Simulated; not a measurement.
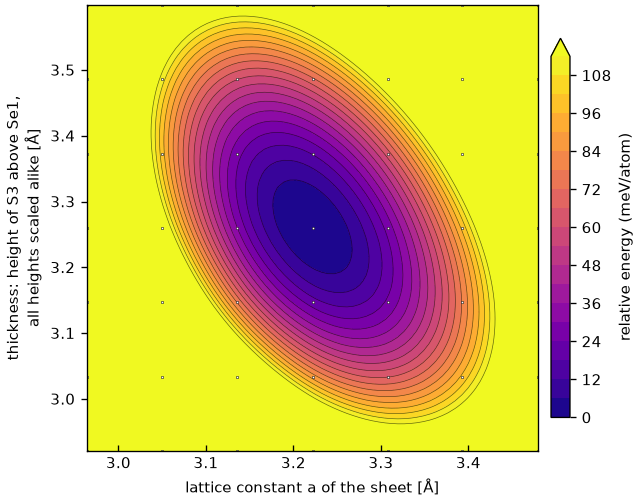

A two-dimensional sheet of WSeS (3 atoms in the cell). The lattice constant and the thickness of a sheet are varied, nothing relaxed. Coordinates scanned: (1) lattice constant a of the sheet (both vectors scaled alike); (2) thickness: height of S3 above Se1, all heights scaled alike. The scan uses a 7 × 7 grid. Points are written as (first, second). All energies are given in meV/atom relative to the lowest grid point. Method: DFT PBE+D3(BJ), scalar-relativistic, plane waves, PAW. Settings: cutoff 420 eV, k-mesh 12×12×1, gaussian smearing 0.02 eV, no spin polarisation.

In the figure: filled contours, dots at the grid points, one colour for all values above the top of the scale. Between grid points the surface is interpolated.

Estimate the position of the minimum and the force constants in these coordinates.

The interpolated minimum is at the first coordinate ≈ 3.222 Å, the second coordinate ≈ 3.260 Å. The curvatures there are about 23 eV/Å² and 9.2 eV/Å², with a cross term of about 6.8 eV/Å² (per cell of 3 atoms). Round the minimum the valley is somewhat tilted: raising the first coordinate shifts the best value of the second coordinate downwards (coupling k₁₂/√(k₁₁k₂₂) about 0.5).

Time and hardware: the run behind this (3 atoms in its input) took 12 min on one thread of Intel Xeon Platinum 8259CL (Skylake/Cascade Lake). Launch command: `dft run input.yaml --threads 1 --pin off --max-ram 3072MiB --backend cpu --events-out ev --progress --plain --runs-dir out`. The host was shared, and the program was a development build.
